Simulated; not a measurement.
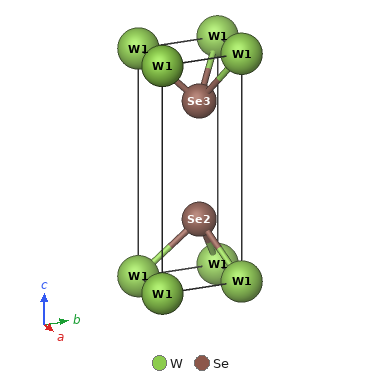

The system is WSe₂ (P-6m2, No. 187; 3 atoms in the cell); the picture shows the reference structure. 
- The energy is mapped over two homogeneous strains (x along [1 0 0], y along [1 2 0], z along [0 0 1] of the conventional cell).
- The first coordinate is: strain +e along x and -e along y; the second: strain +e along z and -e/2 along x and y.
- Nothing is relaxed (fractional coordinates fixed).
- Grid: 7 × 7 points.
- Points are written as (first, second).
- Energies: meV/atom, counted from the lowest grid point.
- The band gap closes in part of the range.
- The calculation used DFT PBE+D3(BJ), scalar-relativistic, plane waves, PAW. Settings: cutoff 420 eV, k-mesh 9×9×4 in the order of the run's cell vectors, gaussian smearing 0.05 eV, no spin polarisation.

Its coordinates:

```
CELL_PARAMETERS angstrom
3.27899 0.00000 0.00000
-1.63949 2.83968 0.00000
0.00000 0.00000 7.00562
ATOMIC_POSITIONS crystal
W 0.00000 0.00000 0.00000
Se 0.33333 0.66667 0.24055
Se 0.33333 0.66667 0.75945
```

The input of one point:

```yaml
crystal:
  lattice:
    - [3.2789854936, 0.0, 0.0]
    - [-1.6394927468, 2.8396847361, 0.0]
    - [0.0, 0.0, 7.0056191088]
  atoms:
    - { symbol: W, position: [0.0, 0.0, 0.0] }
    - { symbol: Se, position: [0.3333333333, 0.6666666667, 0.2405528385] }
    - { symbol: Se, position: [0.3333333333, 0.6666666667, 0.7594471615] }
basis:
  ecutwfc: 420
kpoints:
  mp_grid: { grid: [9, 9, 4] }
hamiltonian:
  xc: pbe
  pseudopotentials: { kind: paw, paw: { folder: soft_1 } }
  dispersion: d3bj
scf:
  occupations: { method: gaussian, width: 0.05 }
output:
  forces: true
  stress: true
  eigenvalues: true
```

Range: strain +e along x and -e along y from −15 to 15 %; strain +e along z and -e/2 along x and y from −7.00 to 7.00 %.

Question: What will the energy surface look like?

Answer: The lowest grid point is at (0 %, 0.00 %). It is the only kind of minimum in the scanned range. The highest grid point, (−15 %, 7.00 %), lies 789 meV/atom above the lowest. Round the minimum the two coordinates are nearly uncoupled.

| second ↓, first → | −15 | −10 | −5 | 0 | 5 | 10 | 15 |
| --- | --- | --- | --- | --- | --- | --- | --- |
| 7.00 | 789 | 392 | 152 | 73 | 144 | 336 | 600 |
| 4.67 | 716 | 330 | 104 | 33 | 98 | 275 | 526 |
| 2.33 | 643 | 280 | 73 | 8 | 67 | 230 | 468 |
| 0.00 | 584 | 245 | 58 | 0 | 54 | 204 | 427 |
| −2.33 | 539 | 229 | 61 | 8 | 57 | 195 | 404 |
| −4.67 | 510 | 232 | 81 | 34 | 78 | 205 | 402 |
| −7.00 | 503 | 255 | 120 | 77 | 118 | 235 | 420 |

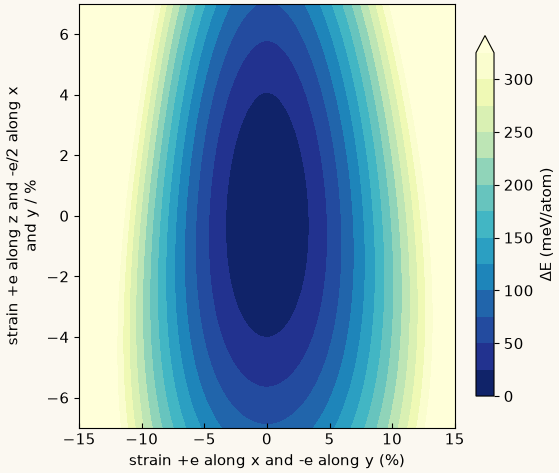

In the figure: filled contours, one colour for all values above the top of the scale. Between grid points the surface is interpolated.

Each point was launched as `dft run input.yaml --threads 1 --pin off --max-ram 2048MiB --backend cpu --events-out ev --progress --plain --runs-dir out`. Time for the 49 points that were run: 19 min on 1 thread of Arm Neoverse N1, on a shared host.
